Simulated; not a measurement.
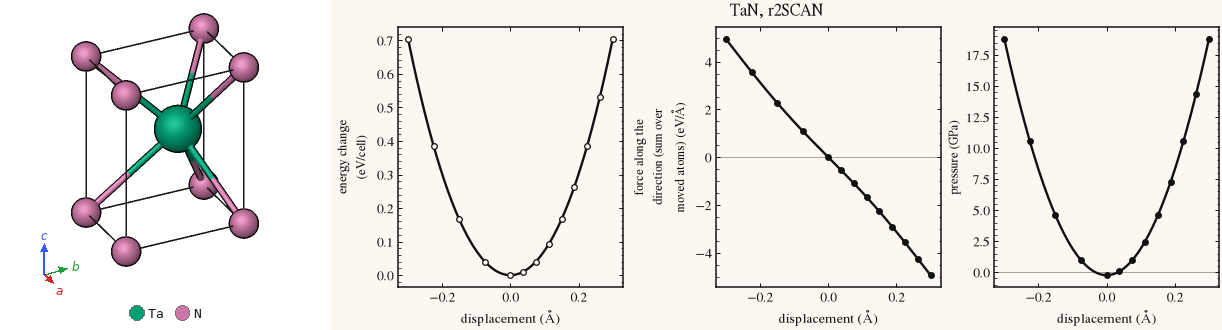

The picture above shows the energy change, force along the direction (sum over moved atoms) and pressure against displacement for TaN, space group P-6m2 (No. 187). The cell is drawn beside the plot.

Starting cell:
```
CELL_PARAMETERS angstrom
2.93800 0.00000 0.00000
-1.46900 2.54438 0.00000
0.00000 0.00000 2.88300
ATOMIC_POSITIONS crystal
Ta 0.33333 0.66667 0.50000
N 0.00000 0.00000 0.00000
```

Computed with an electronic-structure code: all atoms of one element of a crystal moved along a line, all else fixed, by plane-wave density functional theory with PAW datasets, free energies less that of the undisturbed cell, pressure positive in compression; scalar-relativistic. Level: r2SCAN, no spin polarisation.

- wave cutoff: 500 eV
- k mesh: 18×18×16
- occupations: Gaussian
- smearing width: 0.15 eV
- k shift: (0, 0, 0) (mesh steps)
- start: as given
- moved element: N
- direction: (0, 0, 1) (Cartesian unit vector)

The points at displacement −0.225, −0.075, 0.15 and 0.3 follow from computed ones by symmetry.

Q: Is the given structure stable along this path?

A: Yes: the energy rises on both sides of the starting structure, which is therefore a minimum along this path.

Q: How does the force along the direction (sum over moved atoms) vary with displacement?

A: It falls from 4.94 eV/Å at displacement −0.3000 Å to −4.94 eV/Å at 0.3000 Å, and changes sign near 0.000 Å.

Caveats: reference crystal is not relaxed.

Run times: 9 of the runs behind this (r2SCAN single point; inputs of 2 atoms) took 14 to 35 s of wall time each (median 25 s), on one thread of Arm Neoverse V1 or virtual AMD Turin (Zen 5). Launch command: `dft run input.yaml --threads 1 --pin off --max-ram 2560MiB --backend cpu --events-out ev --progress --plain --runs-dir out`. The hosts were shared with other jobs. The program was a development build.
